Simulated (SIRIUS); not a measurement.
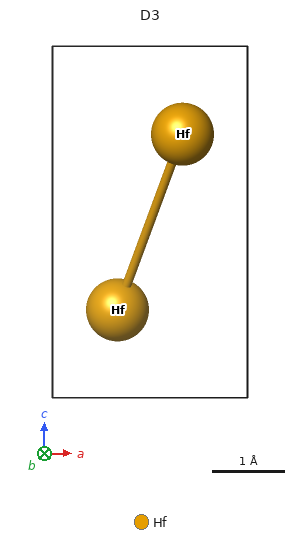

A crystal of Hf (set up in P6_3/mmc), relaxed (cell and atoms) with several dispersion corrections. The picture shows the result with D3. Style: ball-and-stick. Shown: the cell of the calculation, along the b axis.

Computed with SIRIUS 7.10.0: PBEsol, dojo-sr-pbe-0.4.1-standard. Set-up: plane-wave cutoff 806.7 eV; k-point mesh 5 × 5 × 3; occupations fermi-dirac; smearing width 0.05 eV; optimiser BFGS; no spin polarisation.

```json
{"dispersion correction": "D3", "volume (Å³/atom)": "21.053", "a (Å)": "3.147", "c (Å)": "4.910"}
{"dispersion correction": "D3(BJ)", "volume (Å³/atom)": "20.926", "a (Å)": "3.142", "c (Å)": "4.896"}
{"dispersion correction": "none", "volume (Å³/atom)": "?", "a (Å)": "?", "c (Å)": "?"}
{"dispersion correction": "D4", "volume (Å³/atom)": "21.470", "a (Å)": "3.168", "c (Å)": "4.939"}
```

Q: One row is withheld. What does the calculation give there?

A: With none the volume is the largest of the series, above D4 (21.470). The calculation gives 21.632 Å³/atom (a = 3.176 Å, c = 4.952 Å). In order of volume: D3(BJ) < D3 < D4 < none; the spread is 3.4 %.

Limits of the set-up: the k-point mesh may be coarse for a cell with partly filled bands.

Wall-clock times with 2 atoms in the input: PBEsol cell relaxation, 53 s; PBEsol+D4 cell relaxation, 66 s; PBEsol+D3 cell relaxation, 73 s; PBEsol+D3(BJ) cell relaxation, 73 s. They ran on one thread of Arm Neoverse V1. The times give a sense of scale, and aren't a controlled comparison. The hosts were shared, so the times are rough.
